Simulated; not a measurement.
**Single-point calculation, with input and output: TaCuN₂ (part 2 of 3)**

Continued. System: TaCuN₂ (R-3m, 4 atoms in the cell). Method: DFT PBEsol+U+J, spin-orbit coupling, plane waves, PAW, U = 4 eV, J = 0.7 eV on Ta atom 1 d; U = 4 eV, J = 0.7 eV on Cu atom 2 d; cutoff 420 eV, 7×7×7 k-mesh, Gaussian smearing of 0.05 eV. The structure derives from an entry of the Crystallography Open Database. It belongs to a series of runs on one base structure; here: random orbitals: pairs, high filling.

Geometry of the input (Å; fractional positions):
```
1.5680  0.9053  5.8127
-1.5680  0.9053  5.8127
0.0000  -1.8106  5.8127
Ta 0.5000  0.5000  0.5000
Cu 0.0000  0.0000  0.0000
N  0.1190  0.1190  0.1190
N  0.8810  0.8810  0.8810
```

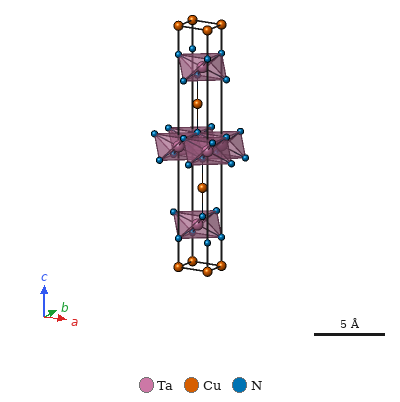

Figure 1. The input geometry (polyhedral view of the cell 3 times as large as that of the calculation, set on its symmetry axes, seen slightly off an axis; polyhedra are completed across the faces of the cell). An atom can appear more than once, as a periodic image.

### What the program printed, continued
```
SCF iter   1: F=—  HF=-17171.615492 eV  |F-HF|=—  |Δ(HF+E_count)|=         —  Δρ=1.90e-1  dr2=1.76e1  dr2_m=5.34e-1  ethr=3.10e-3  |M|=2.03e-1 ∫|m|=1.21e0 μB  |m|>n=0.0e0 m-floor=0.0e0 τ_xc=4.6e-16 mc-row=0.0e0  β_m=0.30  ⟨swp⟩=7.9  Hψ=42672  notcnv=0  defer=42
preconditioner: auto → Kerker (q_TF=auto, 2.655 Å⁻¹)  [metal: Δε(μ)=0.010 eV  Ē_g=9.606 eV  σ=0.050 eV  W_gap=0.11  n_scr=16 (ndim 8)  ℏωp=26.9 eV  f_vac=0.000  D(μ)=1.16/eV (n_scr^D=2)]
spin=Noncollinear: Kerker preconditioning applied to the charge; magnetization (m_x, m_y, m_z) channels mix plain (no charge-response kernel on spin).
SCF iter   2: F=—  HF=-17169.495518 eV  |F-HF|=—  |Δ(HF+E_count)|=    2.12e0  Δρ=7.64e-2  dr2=2.78e0  dr2_m=1.11e0  ethr=3.10e-3  |M|=2.08e-3 ∫|m|=6.81e-1 μB  |m|>n=0.0e0 m-floor=0.0e0 τ_xc=5.3e-4 mc-row=0.0e0  β_m=0.30  ⟨swp⟩=3.0  Hψ=19794  notcnv=0  defer=380
SCF iter   3: F=—  HF=-17168.970013 eV  |F-HF|=—  |Δ(HF+E_count)|=   5.26e-1  Δρ=5.72e-2  dr2=1.79e0  dr2_m=2.76e-1  ethr=3.10e-3  |M|=2.82e-2 ∫|m|=9.00e-1 μB  |m|>n=0.0e0 m-floor=0.0e0 τ_xc=4.7e-4 mc-row=0.0e0  β_m=0.30  ⟨swp⟩=2.3  Hψ=15723  notcnv=0  defer=365
SCF iter   4: F=—  HF=-17168.775103 eV  |F-HF|=—  |Δ(HF+E_count)|=   1.95e-1  Δρ=2.98e-2  dr2=2.23e-1  dr2_m=3.02e-1  ethr=3.10e-3  |M|=2.17e-3 ∫|m|=7.54e-1 μB  |m|>n=0.0e0 m-floor=0.0e0 τ_xc=5.5e-4 mc-row=0.0e0  β_m=0.30  ⟨swp⟩=2.0  Hψ=13489  notcnv=0  defer=365
SCF iter   5: F=—  HF=-17168.764942 eV  |F-HF|=—  |Δ(HF+E_count)|=   1.02e-2  Δρ=2.33e-2  dr2=3.18e-2  dr2_m=1.84e-1  ethr=5.31e-4  |M|=2.48e-3 ∫|m|=7.17e-1 μB  |m|>n=0.0e0 m-floor=0.0e0 τ_xc=5.2e-4 mc-row=0.0e0  β_m=0.30  ⟨swp⟩=2.0  Hψ=15207  notcnv=0  defer=417
SCF iter   6: F=—  HF=-17168.776283 eV  |F-HF|=—  |Δ(HF+E_count)|=   1.13e-2  Δρ=1.78e-2  dr2=1.73e-2  dr2_m=1.08e-1  ethr=7.56e-5  |M|=2.15e-3 ∫|m|=6.97e-1 μB  |m|>n=0.0e0 m-floor=0.0e0 τ_xc=4.9e-4 mc-row=0.0e0  β_m=0.30  ⟨swp⟩=2.0  Hψ=13371  notcnv=0  defer=417
SCF iter   7: F=—  HF=-17168.778817 eV  |F-HF|=—  |Δ(HF+E_count)|=   2.53e-3  Δρ=1.27e-2  dr2=9.34e-4  dr2_m=5.45e-2  ethr=4.13e-5  |M|=2.29e-3 ∫|m|=6.96e-1 μB  |m|>n=0.0e0 m-floor=0.0e0 τ_xc=4.7e-4 mc-row=0.0e0  β_m=0.30  ⟨swp⟩=2.4  Hψ=13050  notcnv=0  defer=417
SCF iter   8: F=—  HF=-17168.783860 eV  |F-HF|=—  |Δ(HF+E_count)|=   5.04e-3  Δρ=9.09e-3  dr2=8.22e-4  dr2_m=2.81e-2  ethr=2.22e-6  |M|=2.33e-3 ∫|m|=6.96e-1 μB  |m|>n=0.0e0 m-floor=0.0e0 τ_xc=4.6e-4 mc-row=0.0e0  β_m=0.30  ⟨swp⟩=2.0  Hψ=16276  notcnv=0  defer=417
Mixer restart at iter 8: flushing history
spin-set hold released at iteration 8 (site moments contracting): the magnetisation degrees of freedom join the quasi-Newton model from the next iteration; the mixer history was flushed
SCF iter   9: F=—  HF=-17168.786313 eV  |F-HF|=—  |Δ(HF+E_count)|=   2.45e-3  Δρ=6.72e-3  dr2=3.51e-4  dr2_m=1.53e-2  ethr=1.96e-6  |M|=2.29e-3 ∫|m|=6.92e-1 μB  |m|>n=0.0e0 m-floor=0.0e0 τ_xc=4.6e-4 mc-row=0.0e0  β_m=0.65  ⟨swp⟩=2.0  Hψ=11988  notcnv=0  defer=417
SCF iter  10: F=—  HF=-17168.789500 eV  |F-HF|=—  |Δ(HF+E_count)|=   3.19e-3  Δρ=2.43e-3  dr2=1.80e-3  dr2_m=2.88e-5  ethr=8.37e-7  |M|=2.33e-3 ∫|m|=6.86e-1 μB  |m|>n=0.0e0 m-floor=0.0e0 τ_xc=4.6e-4 mc-row=0.0e0  β_m=0.47  ⟨swp⟩=2.9  Hψ=16541  notcnv=0  defer=417
SCF iter  11: F=—  HF=-17168.789097 eV  |F-HF|=—  |Δ(HF+E_count)|=   4.03e-4  Δρ=1.90e-4  dr2=2.35e-5  dr2_m=9.03e-6  ethr=8.37e-7  |M|=2.22e-3 ∫|m|=6.82e-1 μB  |m|>n=0.0e0 m-floor=0.0e0 τ_xc=4.6e-4 mc-row=0.0e0  β_m=0.74  ⟨swp⟩=2.0  Hψ=15962  notcnv=0  defer=417
SCF iter  12: F=—  HF=-17168.789103 eV  |F-HF|=—  |Δ(HF+E_count)|=   5.85e-6  Δρ=1.13e-4  dr2=9.48e-6  dr2_m=2.37e-6  ethr=5.59e-8  |M|=2.21e-3 ∫|m|=6.81e-1 μB  |m|>n=0.0e0 m-floor=0.0e0 τ_xc=4.6e-4 mc-row=0.0e0  β_m=0.87  ⟨swp⟩=2.0  Hψ=11950  notcnv=0  defer=417
SCF iter  13: F=—  HF=-17168.789109 eV  |F-HF|=—  |Δ(HF+E_count)|=   6.37e-6  Δρ=2.01e-4  dr2=1.41e-5  dr2_m=6.26e-7  ethr=2.26e-8  |M|=2.20e-3 ∫|m|=6.80e-1 μB  |m|>n=0.0e0 m-floor=0.0e0 τ_xc=4.6e-4 mc-row=0.0e0  β_m=0.93  ⟨swp⟩=2.0  Hψ=14093  notcnv=0  defer=417
SCF iter  14: F=—  HF=-17168.789107 eV  |F-HF|=—  |Δ(HF+E_count)|=   2.53e-6  Δρ=6.21e-5  dr2=1.52e-6  dr2_m=5.79e-8  ethr=2.26e-8  |M|=2.21e-3 ∫|m|=6.80e-1 μB  |m|>n=0.0e0 m-floor=0.0e0 τ_xc=4.6e-4 mc-row=0.0e0  β_m=0.97  ⟨swp⟩=2.0  Hψ=11779  notcnv=0  defer=417
SCF iter  15: F=—  HF=-17168.789107 eV  |F-HF|=—  |Δ(HF+E_count)|=   1.22e-8  Δρ=3.69e-5  dr2=7.24e-7  dr2_m=1.71e-8  ethr=3.62e-9  |M|=2.21e-3 ∫|m|=6.80e-1 μB  |m|>n=0.0e0 m-floor=0.0e0 τ_xc=4.6e-4 mc-row=0.0e0  β_m=0.92  ⟨swp⟩=2.4  Hψ=11079  notcnv=0  defer=417
SCF iter  16: F=—  HF=-17168.789107 eV  |F-HF|=—  |Δ(HF+E_count)|=   1.13e-7  Δρ=5.60e-6  dr2=3.66e-8  dr2_m=4.00e-10  ethr=1.72e-9  |M|=2.21e-3 ∫|m|=6.80e-1 μB  |m|>n=0.0e0 m-floor=0.0e0 τ_xc=4.6e-4 mc-row=0.0e0  β_m=0.92  ⟨swp⟩=2.2  Hψ=12020  notcnv=0  defer=417
Mixer restart at iter 16: flushing history
SCF iter  17: F=—  HF=-17168.790797 eV  |F-HF|=—  |Δ(HF+E_count)|=         —  Δρ=1.30e-5  dr2=1.75e-7  dr2_m=6.61e-9  ethr=8.71e-11  |M|=2.21e-3 ∫|m|=6.80e-1 μB  |m|>n=0.0e0 m-floor=0.0e0 τ_xc=4.6e-4 mc-row=0.0e0  β_m=0.92  ⟨swp⟩=2.6  Hψ=13260  notcnv=0  defer=417
SCF iter  18: F=—  HF=-17171.582462 eV  |F-HF|=—  |Δ(HF+E_count)|=    2.79e0  Δρ=2.36e-2  dr2=1.97e-1  dr2_m=7.32e-2  ethr=8.71e-11  |M|=3.06e-4 ∫|m|=2.99e-1 μB  |m|>n=0.0e0 m-floor=0.0e0 τ_xc=4.6e-4 mc-row=0.0e0  β_m=0.01  ⟨swp⟩=8.1  Hψ=49723  notcnv=0  defer=418
SCF iter  19: F=—  HF=-17171.584303 eV  |F-HF|=—  |Δ(HF+E_count)|=   1.84e-3  Δρ=2.28e-2  dr2=1.86e-1  dr2_m=7.17e-2  ethr=8.71e-11  |M|=3.01e-4 ∫|m|=2.97e-1 μB  |m|>n=0.0e0 m-floor=0.0e0 τ_xc=4.5e-4 mc-row=0.0e0  β_m=0.01  ⟨swp⟩=4.0  Hψ=28451  notcnv=0  defer=403
SCF iter  20: F=—  HF=-17171.584644 eV  |F-HF|=—  |Δ(HF+E_count)|=   3.41e-4  Δρ=2.26e-2  dr2=1.82e-1  dr2_m=7.04e-2  ethr=8.71e-11  |M|=2.99e-4 ∫|m|=2.96e-1 μB  |m|>n=0.0e0 m-floor=0.0e0 τ_xc=4.4e-4 mc-row=0.0e0  β_m=0.01  ⟨swp⟩=4.2  Hψ=24238  notcnv=0  defer=403
SCF iter  21: F=—  HF=-17171.578576 eV  |F-HF|=—  |Δ(HF+E_count)|=   6.07e-3  Δρ=1.98e-2  dr2=1.44e-1  dr2_m=6.79e-2  ethr=8.71e-11  |M|=2.81e-4 ∫|m|=2.95e-1 μB  |m|>n=0.0e0 m-floor=0.0e0 τ_xc=4.4e-4 mc-row=0.0e0  β_m=0.07  ⟨swp⟩=5.3  Hψ=32587  notcnv=0  defer=403
SCF iter  22: F=—  HF=-17171.566817 eV  |F-HF|=—  |Δ(HF+E_count)|=   1.18e-2  Δρ=1.45e-2  dr2=7.05e-2  dr2_m=6.42e-2  ethr=8.71e-11  |M|=2.64e-4 ∫|m|=3.01e-1 μB  |m|>n=0.0e0 m-floor=0.0e0 τ_xc=4.6e-4 mc-row=0.0e0  β_m=0.10  ⟨swp⟩=6.1  Hψ=39495  notcnv=0  defer=403
SCF iter  23: F=—  HF=-17171.629516 eV  |F-HF|=—  |Δ(HF+E_count)|=   6.27e-2  Δρ=1.32e-2  dr2=5.42e-2  dr2_m=5.86e-2  ethr=8.71e-11  |M|=2.65e-4 ∫|m|=2.70e-1 μB  |m|>n=0.0e0 m-floor=0.0e0 τ_xc=4.2e-4 mc-row=0.0e0  β_m=0.18  ⟨swp⟩=6.1  Hψ=38019  notcnv=0  defer=403
SCF iter  24: F=—  HF=-17171.704376 eV  |F-HF|=—  |Δ(HF+E_count)|=   7.49e-2  Δρ=1.11e-2  dr2=4.33e-2  dr2_m=2.97e-2  ethr=8.71e-11  |M|=1.80e-4 ∫|m|=1.85e-1 μB  |m|>n=0.0e0 m-floor=0.0e0 τ_xc=2.2e-4 mc-row=0.0e0  β_m=0.33  ⟨swp⟩=6.5  Hψ=40582  notcnv=0  defer=406
SCF iter  25: F=—  HF=-17171.732549 eV  |F-HF|=—  |Δ(HF+E_count)|=   2.82e-2  Δρ=2.51e-3  dr2=1.59e-3  dr2_m=1.45e-3  ethr=8.71e-11  |M|=3.87e-5 ∫|m|=5.24e-2 μB  |m|>n=0.0e0 m-floor=0.0e0 τ_xc=2.3e-5 mc-row=0.0e0  β_m=0.67  ⟨swp⟩=6.8  Hψ=45025  notcnv=0  defer=428
SCF iter  26: F=—  HF=-17171.734570 eV  |F-HF|=—  |Δ(HF+E_count)|=   2.02e-3  Δρ=1.51e-3  dr2=6.07e-4  dr2_m=3.06e-4  ethr=8.71e-11  |M|=2.07e-5 ∫|m|=2.48e-2 μB  |m|>n=0.0e0 m-floor=0.0e0 τ_xc=5.7e-6 mc-row=0.0e0  β_m=0.83  ⟨swp⟩=5.4  Hψ=32844  notcnv=0  defer=428
SCF iter  27: F=—  HF=-17171.734837 eV  |F-HF|=—  |Δ(HF+E_count)|=   2.67e-4  Δρ=2.18e-4  dr2=2.21e-5  dr2_m=3.14e-6  ethr=8.71e-11  |M|=2.43e-6 ∫|m|=2.69e-3 μB  |m|>n=0.0e0 m-floor=0.0e0 τ_xc=6.4e-8 mc-row=0.0e0  β_m=0.82  ⟨swp⟩=5.1  Hψ=30939  notcnv=0  defer=428
SCF iter  28: F=—  HF=-17171.734877 eV  |F-HF|=—  |Δ(HF+E_count)|=   4.02e-5  Δρ=3.65e-4  dr2=4.07e-5  dr2_m=1.24e-6  ethr=8.71e-11  |M|=2.49e-6 ∫|m|=1.72e-3 μB  |m|>n=0.0e0 m-floor=0.0e0 τ_xc=2.8e-8 mc-row=0.0e0  β_m=0.91  ⟨swp⟩=4.4  Hψ=26333  notcnv=0  defer=428
SCF iter  29: F=—  HF=-17171.734878 eV  |F-HF|=—  |Δ(HF+E_count)|=   7.99e-7  Δρ=1.31e-4  dr2=7.39e-6  dr2_m=2.99e-7  ethr=8.71e-11  |M|=1.21e-6 ∫|m|=8.35e-4 μB  |m|>n=0.0e0 m-floor=0.0e0 τ_xc=4.8e-9 mc-row=0.0e0  β_m=0.95  ⟨swp⟩=3.9  Hψ=21625  notcnv=0  defer=428
SCF iter  30: F=—  HF=-17171.734877 eV  |F-HF|=—  |Δ(HF+E_count)|=   6.42e-7  Δρ=1.30e-5  dr2=2.04e-7  dr2_m=1.15e-8  ethr=8.71e-11  |M|=3.14e-7 ∫|m|=1.68e-4 μB  |m|>n=0.0e0 m-floor=0.0e0 τ_xc=2.9e-10 mc-row=0.0e0  β_m=0.98  ⟨swp⟩=3.2  Hψ=20077  notcnv=0  defer=428
iter 31 did not close the SCF: its close was put off for a magnetic moment that had not settled (scf_convergence_deferred on its scf_iter line)
SCF iter  31: F=-17171.734877 eV  HF=-17171.734877 eV  |F-HF|=2.16e-8  |Δ(HF+E_count)|=   5.74e-9  Δρ=4.96e-6  dr2=3.39e-8  dr2_m=3.09e-10  ethr=8.71e-11  |M|=2.93e-8 ∫|m|=2.71e-5 μB  |m|>n=0.0e0 m-floor=0.0e0 τ_xc=2.2e-12 mc-row=0.0e0  β_m=0.99  ⟨swp⟩=9.4  Hψ=37767  notcnv=0
iter 32 did not close the SCF: its close was put off for a magnetic moment that had not settled (scf_convergence_deferred on its scf_iter line)
SCF iter  32: F=-17171.734877 eV  HF=-17171.734877 eV  |F-HF|=3.98e-9  |Δ(HF+E_count)|=   4.25e-9  Δρ=2.27e-6  dr2=4.29e-9  dr2_m=5.61e-11  ethr=8.08e-11  |M|=3.52e-8 ∫|m|=1.00e-5 μB  |m|>n=0.0e0 m-floor=0.0e0 τ_xc=2.1e-13 mc-row=0.0e0  β_m=0.99  ⟨swp⟩=2.0  Hψ=24674  notcnv=0
SCF iter  33: F=-17171.734877 eV  HF=-17171.734877 eV  |F-HF|=8.00e-11  |Δ(HF+E_count)|=  7.28e-10  Δρ=3.91e-7  dr2=1.33e-10  dr2_m=1.64e-11  ethr=1.02e-11  |M|=1.38e-8 ∫|m|=6.03e-6 μB  |m|>n=0.0e0 m-floor=0.0e0 τ_xc=1.2e-13 mc-row=0.0e0  ⟨swp⟩=1.9  Hψ=23945  notcnv=0
WARN: the starting moments were not kept: the SCF closed with an absolute magnetisation of 6.0e-6 μB, where they sum to 2 μB in size (2 sites). That is at most 0.1 of that sum. Measured as dr2_m measures the in/out step, that magnetisation stands 7.3e-12 eV from none, at or under the dr2_threshold of 1.0e-7 eV: it is no larger than a step whose dr2_m would equal this threshold. The system may hold no moment; this SCF shows only that its start led to no more than that. To try another start: raise the starting moments (crystal.atoms[].spin, magnetization.per_species, magnetization.initial_magnetization, or on a non-collinear deck that types none of these the spinor_matrix: blocks that start its atoms; where the total moment is fixed, keep their sum and leave initial_magnetization as it is; typed ones take the place of any that the run laid by itself, positive ones on a crystal's lanthanoids without a Hubbard term where scf.initial_density.shell_occupations: [] is typed) or, if the notice of its spin-set hold's release reads "site moments contracting" or "site moments show no strong build", lengthen the hold (scf.mixing.spin_hold: { on: { confirm: 4 } }). Each may lead to a state that holds a moment. A second SCF, from the converged charge density, with the starting moments and any scf.initial_density.shell_occupations laid on it anew, would have followed, and was not run: the deck does not ask for one (magnetization.retry_lost_moments is false, the default). To let it run, set magnetization.retry_lost_moments: true and run the deck again, where that key's refused combinations let it; where memory then withholds it, that run's warning says so.
WARN: hamiltonian.hubbard: on 2 of 2 specified blocks the occupation matrix of this SCF's result fails the test of the specified filling. At site 0 (sites count from 0 in the list of atoms of the cell that this SCF solves) the least filled combination of the orbitals specified full has occupation 0.350, and the fullest combination of the orbitals specified empty has occupation 0.413; the filling counts as kept where the first is at least 0.75 and exceeds the second by more than 0.25. The same holds at site 1. The state of this SCF's result may not hold the specified filling, though these bounds can also misjudge a state that does. This warning does not say which state is lower in energy, or whether the specified filling is a self-consistent state at all; see hamiltonian.hubbard.sites[].starting_ns, Limitations, and scf.initial_density.shell_occupations in the input reference
SCF 1 converged in 33 iterations: F = -17171.734877 eV  dr2 = 1.33e-10
  greatest PAW one-centre occupation: 1.000 electrons in one spin orbital (limit 2), on the Cu atom at site 1 (counted from 0), in its partial waves of l = 0
SCF converged after 33 iterations
Magnetization: |M| = 0.0000 μB,  M = (+0.0000, -0.0000, -0.0000) μB
Absolute magnetization: 0.0000 μB (∫|m|, with the PAW one-centre terms)
  site 0: m = (-0.0000, -0.0000, -0.0000) μB, |m| = 0.0000 μB  (R = 0.82 Å)
  site 1: m = (-0.0000, -0.0000, -0.0000) μB, |m| = 0.0000 μB  (R = 0.86 Å)
  site 2: m = (+0.0000, +0.0000, +0.0000) μB, |m| = 0.0000 μB  (R = 0.82 Å)
  site 3: m = (+0.0000, +0.0000, +0.0000) μB, |m| = 0.0000 μB  (R = 0.82 Å)
Free energy (F): -17171.734877 eV
Harris-Foulkes:  -17171.734877 eV  (|F-HF|=8.00e-11)
Internal energy: -17171.734877 eV  (E = F + TS)
E sigma→0 (E₀):  -17171.734877 eV
Fermi energy:    13.288518 eV
--- Per-component energies (eV) ---
  E_band       = -581.755032
  E_kinetic    = 934.893713
  E_local      = -6080.804288  (includes V_loc(G=0)·N_el)
  E_nonlocal   = 509.565723
  E_hartree    = 2580.368164
  E_xc         = -424.075016
  E_vxc        = -469.961992  (∫ρ·V_xc dr)
  E_hubbard    = 3.757298  (on-site DFT+U / exact-exchange correction)
  E_vhub       = -13.807924  (the Hubbard potential's part of the band-sum identity)
  E_paw        = -10174.361392  (= ΣΔE_a)
  E_vpaw       = -622.377212  (= ΣTr[D̂ρ^β])
  E_aug_tail   = 0.000494  (compensation charges beyond the density's cutoff)
  E_ewald      = -4521.561603
  E_core_change = 0.482028  (= ΣΔE_core)
  E_smearing   = -0.000000  (= −TS)
  E_closure    = -0.000000  (closes the sum)
  Σ components = -17171.734877   (vs F -17171.734877, Δ=0.00e0)
--- DFT+U+J on-site energies (Liechtenstein; fll double counting; per corrected site; eV) ---
  site 0 (l=d): U=4.0000  J=0.7000  Tr N=3.1279  E_int=16.130798  E_dc=12.694029  E_U=3.436770
  site 1 (l=d): U=4.0000  J=0.7000  Tr N=9.7949  E_int=159.248596  E_dc=158.928068  E_U=0.320528
--- Hubbard shell moments (per corrected site; Tr N, ν in electrons; μ in μ_B) ---
  shell 0: Tr N=3.1279  μ_S=(-0.0000, -0.0000, -0.0000)  μ_L=(+0.0000, +0.0000, +0.0000)  μ=(-0.0000, -0.0000, -0.0000)  ν=0.0230 along (-0.646, -0.764, +0.000)
  shell 1: Tr N=9.7949  μ_S=(-0.0000, -0.0000, -0.0000)  μ_L=(-0.0000, -0.0000, +0.0000)  μ=(-0.0000, -0.0000, -0.0000)  ν=0.0045 along (+0.207, -0.978, -0.000)
--- Specified on-site occupations, and those of the state reported ---
  electrons in the specified blocks: 9.9000 specified, 12.9227 found
  site 1 (l=d): largest change of an orbital's occupation 0.9182; electrons 8.7500 specified, 9.7949 found; spectral distance 0.9021
  site 0 (l=d): largest change of an orbital's occupation 0.6268; electrons 1.1500 specified, 3.1279 found; spectral distance 1.0393
--- Forces (eV/Å), atoms counted from 1 ---
  atom   1  Ta     0.00000000     0.00000000     0.00000000
  atom   2  Cu     0.00000000     0.00000000     0.00000000
  atom   3  N      0.00000031     0.00000006    -6.23906324
  atom   4  N     -0.00000031    -0.00000006     6.23906324
  max |Σ_I F_I| component: 0.00e0 eV/Å
--- Stress (GPa, compression-positive) ---
       27.833292       0.000002      -0.000001
        0.000002      27.833292       0.000000
       -0.000001       0.000000       5.681757
  P = ⅓ Tr σ = 20.4494 GPa (204.494 kbar)
--- Band table (eV; the first three rows and the last of 172) ---
```

Time and hardware: the run behind this (4 atoms in its input) took 2.1 min on 4 threads of Arm Neoverse V2, with a peak memory of 1.6 GiB. Launch command: `dft run input.yaml --threads 4 --pin off --max-ram 6144MiB --backend cpu --events-out ev --progress --plain --runs-dir out`. The host was shared, and the program was a development build.
